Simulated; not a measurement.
A series of calculations on TaN

### Vibrations

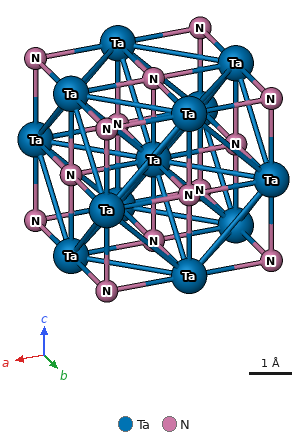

Lattice vibrations of a crystal of TaN relaxed at 40 GPa, space group Fm-3m (No. 225), at the zone centre. A ball-and-stick model of the conventional cell (4 times the calculation's cell), seen from a free direction. Lengths and directions refer to the drawn axes.

These are results of DFT PBE, scalar-relativistic, plane waves, PAW, not measurements. (plane-wave cutoff 420 eV; k-point mesh 16 × 16 × 16; occupations fermi dirac; smearing width 0.15 eV; target pressure 40 GPa; no spin polarisation)

The frequencies depend somewhat on the k-mesh and the smearing.

List the optical modes.

The calculation's cell holds 2 atoms, so there are 3 optical modes, in 1 level. The optical modes span T₁u. No level is unstable.

| level | symmetry | frequency (cm⁻¹) | activity |
| --- | --- | --- | --- |
| 1 | T₁u | 507 | infrared-active |

In this calculation the crystal has no gap, so free carriers would screen its infrared response.

The displacement patterns (one member of each degenerate set):

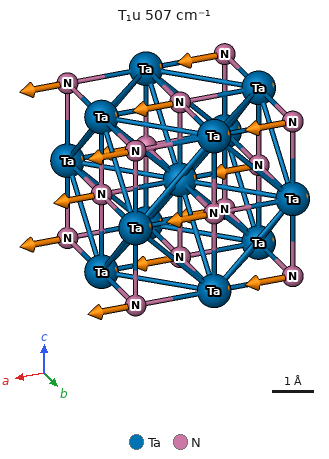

### Softest mode

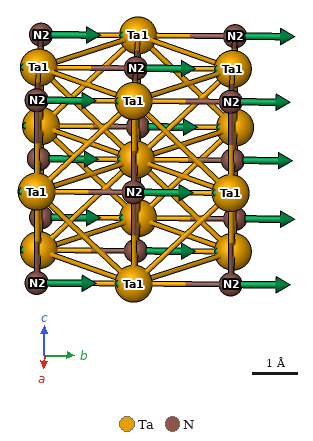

The lowest optical mode of a crystal of TaN relaxed at 2 GPa, space group Fm-3m (No. 225), at the zone centre. The green arrows give the relative displacements of the atoms. The picture is a ball-and-stick view of the conventional cell (4 times the calculation's cell), seen from a free direction. Lengths and directions refer to the drawn axes.

Level of theory: DFT PBE, scalar-relativistic, plane waves, PAW.

Input file:
```yaml
crystal:
  lattice:
    - [0.0, 2.2047890205, 2.2047890205]
    - [2.2047890205, 0.0, 2.2047890205]
    - [2.2047890205, 2.2047890205, 0.0]
  atoms:
    - { symbol: Ta, position: [0.5, 0.5, 0.5] }
    - { symbol: "N", position: [0.0, 0.0, 0.0] }
basis:
  ecutwfc: 420
kpoints:
  mp_grid: { grid: [16, 16, 16] }
hamiltonian:
  xc: pbe
scf:
  occupations: { method: fermi_dirac, width: 0.15 }
output:
  eigenvalues: true
phonons:
  method: dfpt
  eigenvectors: true
```

Launched with:
```bash
dft run input.yaml --threads 1 --pin off --max-ram 3072MiB --backend cpu --events-out ev --progress --plain --runs-dir out
```

The frequencies depend somewhat on the k-mesh and the smearing.

### Is this crystal at a minimum with respect to the drawn distortion?

Yes: this softest mode has a real frequency, and so have all others here. That speaks for this wave vector alone: the rest of the zone isn't judged here. This is the T₁u mode (triply degenerate; one member of the set is drawn) at 11.7 THz, the only optical level, infrared-active by symmetry. The N sublattice moves against the Ta sublattice, along b; it stretches short N–Ta bonds (2.20 Å); the kinetic energy is shared as N 93 %, Ta 7 %. In this calculation the crystal has no gap, so free carriers would screen its infrared response.

### Softest mode

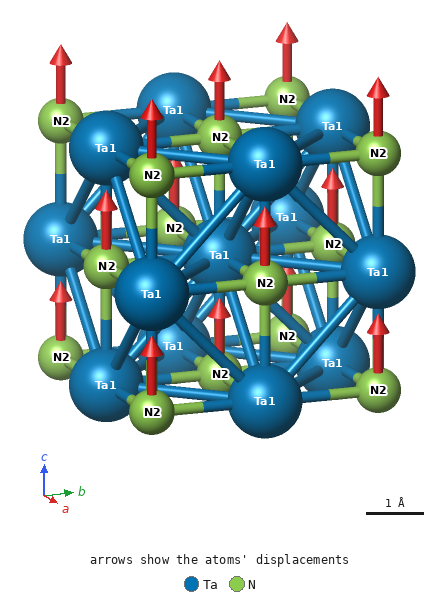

The lowest optical mode of a crystal of TaN relaxed at 16 GPa, space group Fm-3m (No. 225), at the zone centre. The red arrows give the relative displacements of the atoms. A ball-and-stick model of the conventional cell (4 times the calculation's cell), seen slightly off an axis. Lengths and directions refer to the drawn axes.

These are results of an electronic-structure code, DFT PBEsol, scalar-relativistic, plane waves, PAW, not measurements. (plane-wave cutoff 420 eV; k-point mesh 16 × 16 × 16; occupations fermi dirac; smearing width 0.15 eV; target pressure 16 GPa; no spin polarisation)

The frequencies depend somewhat on the k-mesh and the smearing.

Question: Is the structure stable against all modes at this point?

Answer: Yes: this softest mode has a real frequency, and so have all others here. That speaks for this wave vector alone: the rest of the zone isn't judged here. This is the T₁u mode (triply degenerate; one member of the set is drawn) at 463 cm⁻¹, the only optical level, infrared-active by symmetry. The N sublattice moves against the Ta sublattice, along c; it stretches short N–Ta bonds (2.16 Å); the kinetic energy is shared as N 93 %, Ta 7 %. In this calculation the crystal has no gap, so free carriers would screen its infrared response.

Wall time of the runs: PBE phonon run (2 runs), 60 to 74 s each; PBEsol phonon run, 71 s. They ran on one thread of Intel Xeon at 2.5 GHz (Skylake/Cascade Lake). Each time covers all that its run computed. The hosts were shared, and the program was a development build.
